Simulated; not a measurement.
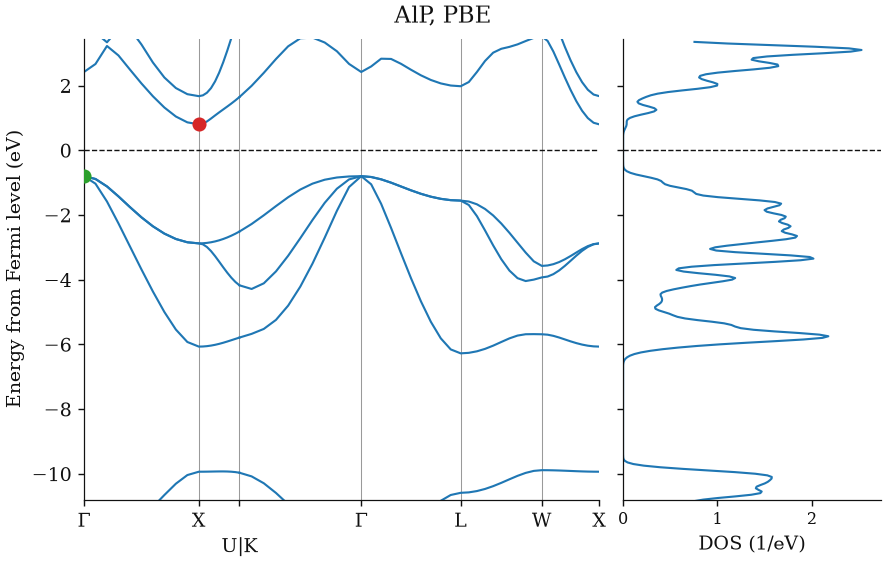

Write a caption that states what the plot shows.

Band structure and density of states of AlP, space group F-43m (No. 216), 2 atoms in the cell. DFT, PBE, plane waves, PAW, no spin polarisation, 8×8×8 k mesh, 420 eV cutoff, Fermi-Dirac smearing of 0.02 eV. Energies are counted from the Fermi level. The curve is built from the levels of the k mesh with Gaussians 0.3 eV wide, which also blur the band edges.

The bands leave a gap. The gap along this path is 1.60 eV and indirect, from the valence-band top at Γ to the conduction-band bottom at X; the smallest direct gap is 3.22 eV, at Γ. Three bands meet at the valence-band top at Γ: it is triply degenerate (spin aside). The direct gaps are 3.68 eV at X, 3.54 eV at L and 3.22 eV at Γ. The upper group of valence states starts about 5.5 eV under the valence-band top (which lies at −0.8 eV on this axis), with a gap beneath it; it holds about 6 electrons a cell.

The PBE band structure behind this (2 atoms in its input) needed 0.83 s of wall time on 2 threads of AMD EPYC 7R13 (Zen 3), with a peak memory of 0.49 GiB. The host was shared, so the time is rough. The program was a development build.
